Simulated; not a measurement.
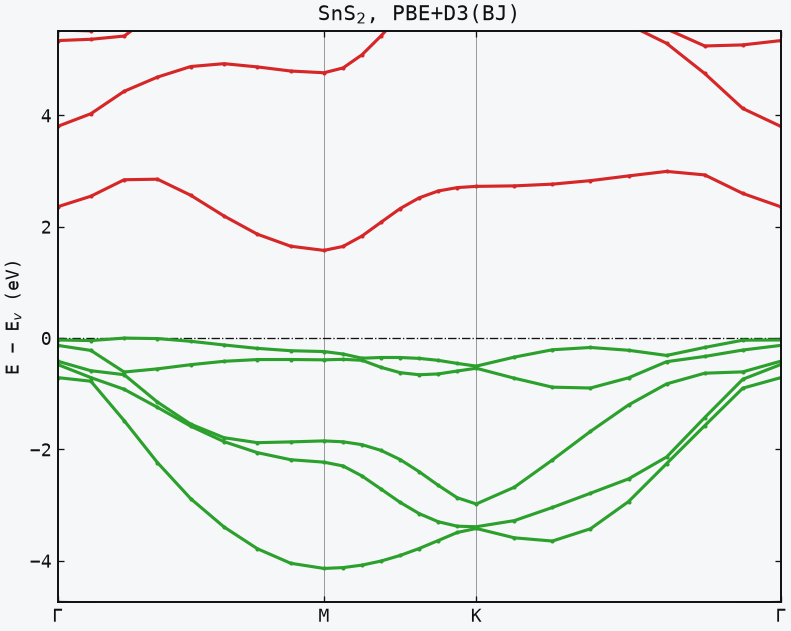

Band structure. Energies are counted from the top of the valence band.

Input of the run:

```
crystal:
  lattice:
    - [3.6646491285, 0.0, 0.0]
    - [-1.8323245642, 3.237152826, 0.0]
    - [0.0, 0.0, 31.9155374534]
  atoms:
    - { symbol: S, position: [0.0, 0.0, 0.4535123757] }
    - { symbol: Sn, position: [0.3333333333, 0.6666666667, 0.5000147046] }
    - { symbol: S, position: [0.6666666667, 0.3333333333, 0.5465163379] }
  periodic: [true, true, false]
basis:
  ecutwfc: 420
kpoints:
  mp_grid: { grid: [9, 9, 1] }
  band_path:
    path:
      - [0, 0, 0]
      - [0.5, 0, 0]
      - [0.3333333333333, 0.3333333333333, 0]
      - [0, 0, 0]
    npoints: 8
hamiltonian:
  xc: pbe
  dispersion: d3bj
scf:
  occupations: { method: gaussian, width: 0.02 }
output:
  forces: true
  stress: true
  eigenvalues: true
  write_density: true
  write_potential: true
  elf: true
  volumetric_format: npy
relax:
  adjacent_minimum: "off"
  f_tol: 0.01
  max_steps: 40
```

Command:
```bash
dft run input.yaml --threads 1 --pin off --max-ram 3072MiB --backend cpu --events-out ev --progress --plain --runs-dir out
```

Question: Is there a gap? Give its size, its kind and where the band edges lie.

Answer: A semiconductor. The gap along this path is 1.57 eV and indirect, from the valence-band top between Γ and M to the conduction-band bottom at M; the smallest direct gap is 1.82 eV, at M. Points of the k mesh off the path narrow it to 1.51 eV.

Question: How much do the top valence band and the lowest conduction band disperse along the path?

Answer: The top valence band spans 0.5 eV and the lowest conduction band 1.4 eV.

The PBE+D3(BJ) relaxation behind this (3 atoms in its input) took 25 s on one thread (processor not recorded). The program was a development build.
